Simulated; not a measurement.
Ga$_{15}$BiN$_{16}$ (cell charge +2, with a compensating background) (cell with a defect)

The calculation's input:

```
crystal:
  lattice:
    - [-4.5484769843, -4.5484769843, 4.5484769843]
    - [4.5484769843, 4.5484769843, 4.5484769843]
    - [-4.5484769843, 4.5484769843, -4.5484769843]
  atoms:
    - { symbol: Bi, position: [0.7493800348, 0.4995644964, 0.7493599296] }
    - { symbol: Ga, position: [0.0064887993, 0.5000771075, 0.4956010655] }
    - { symbol: Ga, position: [0.7499121001, 0.7566528732, 0.495604816] }
    - { symbol: Ga, position: [0.2499149652, 0.5000711261, 0.2494925744] }
    - { symbol: Ga, position: [0.0037972979, 0.753960923, 0.2599550004] }
    - { symbol: Ga, position: [0.7499148313, 7.99447e-05, 0.2494978864] }
    - { symbol: Ga, position: [0.496027813, 0.5000768517, 0.0060701975] }
    - { symbol: Ga, position: [0.260376409, 0.7539658681, 0.0033897428] }
    - { symbol: Ga, position: [0.0038035535, 0.0105370814, 0.0033902354] }
    - { symbol: Ga, position: [0.7499112684, 0.2461851933, 0.0060694572] }
    - { symbol: Ga, position: [0.4960265218, 0.7566487641, 0.749499968] }
    - { symbol: Ga, position: [0.2499103516, 6.93405e-05, 0.7494914949] }
    - { symbol: Ga, position: [0.0064869863, 0.2461827162, 0.7495000618] }
    - { symbol: Ga, position: [0.4933358236, -0.010392988, 0.4929235472] }
    - { symbol: Ga, position: [0.2394516138, 0.243503794, 0.4929292577] }
    - { symbol: Ga, position: [0.4933374629, 0.2434997091, 0.2390267608] }
    - { symbol: "N", position: [0.0240892303, 0.779084633, 0.0264198437] }
    - { symbol: "N", position: [0.2470774172, 0.7512886635, 0.7494977536] }
    - { symbol: "N", position: [0.0011311545, -0.0027626673, 0.7494975659] }
    - { symbol: "N", position: [0.4986948294, 0.7460198585, 0.4982798818] }
    - { symbol: "N", position: [0.2527444536, 0.0029072454, 0.5035451356] }
    - { symbol: "N", position: [-0.0041372588, 0.2488617178, 0.4982847527] }
    - { symbol: "N", position: [0.7499115369, 0.751297889, 0.2466596031] }
    - { symbol: "N", position: [0.5039646357, 0.0029136797, 0.2523370225] }
    - { symbol: "N", position: [0.2527470172, 0.254126057, 0.2523316743] }
    - { symbol: "N", position: [0.0011368219, 0.5000774235, 0.2466590516] }
    - { symbol: "N", position: [0.7499117754, -0.0027560096, 0.0007180951] }
    - { symbol: "N", position: [0.4986894655, 0.2488527987, -0.0045646727] }
    - { symbol: "N", position: [0.2470825039, 0.5000779232, 0.0007128756] }
    - { symbol: "N", position: [0.7541571823, 0.2247503559, 0.7550061083] }
    - { symbol: "N", position: [0.4725122602, 0.4992104061, 0.7468330082] }
    - { symbol: "N", position: [0.7487918559, 0.4982962761, 0.4660840952] }
  host:
    lattice:
      - [0.0, 2.2742384922, 2.2742384922]
      - [2.2742384922, 0.0, 2.2742384922]
      - [2.2742384922, 2.2742384922, 0.0]
    atoms:
      - { symbol: Ga, position: [0.0, 0.0, 0.0] }
      - { symbol: "N", position: [0.75, 0.75, 0.75] }
total_charge: 2
basis:
  ecutwfc: 420
  xc_grid: 2
kpoints:
  mp_grid: { grid: [2, 2, 2], shift: [0.5, 0.5, 0.5] }
hamiltonian:
  xc: pbe
scf:
  occupations: { method: gaussian, width: 0.01 }
output:
  forces: true
  stress: false
  eigenvalues: true
  charged_corrections:
    defect_position: [0.75, 0.5, 0.75]
    epsilon: [[10.9988, 0.0, 0.0], [0.0, 10.9988, 0.0], [0.0, 0.0, 10.9988]]
  write_density: true
  write_potential: true
  elf: true
  volumetric_format: npy
relax:
  adjacent_minimum: "off"
  f_tol: 0.025
  max_steps: 45
```

Launched as:

```sh
dft run input.yaml --threads 4 --pin off --max-ram 10240MiB --backend cpu --events-out ev --progress --plain --runs-dir out
```

The fields are those of the run's last geometry, not of the input's.

All numbers below come from an electronic-structure code, DFT PBE, scalar-relativistic, plane waves, PAW.

In a PAW calculation such maps are meaningful between the atoms, not at the nuclei.

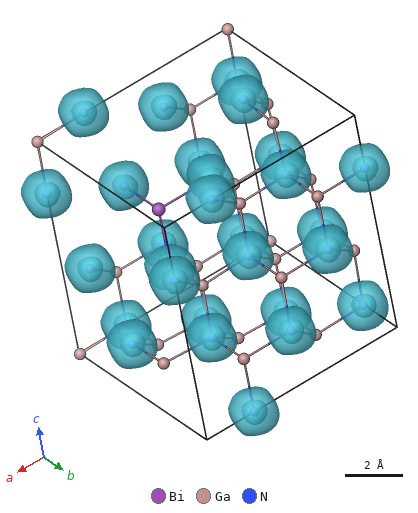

Figure 1. Isosurface of the electron localisation function at 0.7 (cyan), seen at an oblique angle. Core shells and regions of very low density are left out. Sticks mark near contacts.

> What do the ELF domains correspond to?

The surface consists of 16 regions wrapped around N (the valence shell of each), counted in one cell of 32 atoms. Regions shared between cells count once. Profiles from the grid: Ga–N (1.94 Å): the ELF peaks at about 0.85 in the valence shell of N, 0.7 Å from its nucleus, and is about 0.50 at the midpoint. Bi–N (2.12 Å): the ELF peaks at about 0.75 in the valence shell of N, 0.6 Å from its nucleus, and is about 0.35 at the midpoint.

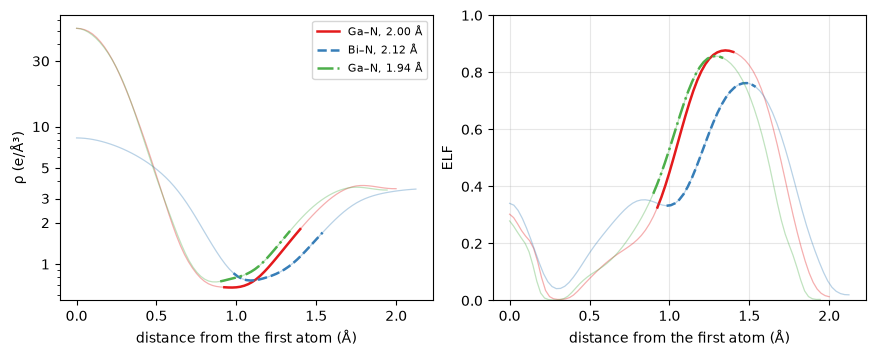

Figure 2. Valence pseudo-density and electron localisation function along straight lines between neighbouring atoms. Thin, pale parts lie inside the atomic spheres.

> What can be read from the curves?

Ga–N (2.00 Å): the density is about 0.68 e/Å³ at the midpoint; the ELF peaks at about 0.90 in the valence shell of N, 0.6 Å from its nucleus, and is about 0.45 at the midpoint.
Bi–N (2.12 Å): ρ is about 0.77 e/Å³ halfway; the ELF peaks at about 0.75 in the valence shell of N, 0.6 Å from its nucleus, and is about 0.35 at the midpoint.
Ga–N (1.94 Å): ρ is about 0.78 e/Å³ halfway; the ELF peaks at about 0.85 in the valence shell of N, 0.7 Å from its nucleus, and is about 0.50 at the midpoint.

> Does the calculation make it a metal, or give it a gap?

It is gapped, with a Kohn–Sham gap of 1.9 eV on the k-point mesh (the band edges may lie off the mesh, which would make the gap smaller).

Timing: the PBE relaxation behind this (32 atoms in its input) took 56 s (wall time) on 4 threads of Arm Neoverse V2, with a peak memory of 1.5 GiB. The machine was shared, so the time is rough. The program was a development build.
